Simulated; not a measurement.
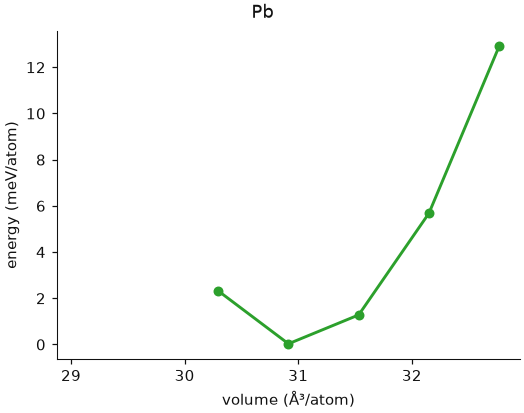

The picture above shows the energy against volume for Pb, space group P6_3/mmc (No. 194).

Cell as given: a = 3.524 Å, b = 3.524 Å, c = 11.495 Å, α = 90.00°, β = 90.00°, γ = 120.00°; 4 atoms.

Computed with an electronic-structure code: plane-wave DFT, no spin polarisation; energies at scaled volumes of the given cell, shape and fractions fixed, counted from the fit's minimum, third-order Birch-Murnaghan fit. Level: r2SCAN.

```
       setting        value
        k mesh        9×9×3
   occupations  Fermi–Dirac
smearing width      0.05 eV
    potentials   built-in PAW
   wave cutoff       500 eV
density cutoff      2000 eV
```

The points at volume 29.06 Å³/atom and 29.68 Å³/atom are left out of the plot. What values does the calculation give there?

```json
{"volume (Å³/atom)": "29.06", "energy (meV/atom)": "19.25"}
{"volume (Å³/atom)": "29.68", "energy (meV/atom)": "8.56"}
```

Note: spin-orbit coupling left out, heavy elements; shape and atomic fractions are frozen while scaling, which makes layered, chain and framework solids too stiff.

The r2SCAN equation of state behind this (4 atoms in its input) needed 1.8 min on 2 threads of Intel Xeon at 2.5 GHz (Skylake/Cascade Lake). The host was shared, so the time is rough. The program was a development build.
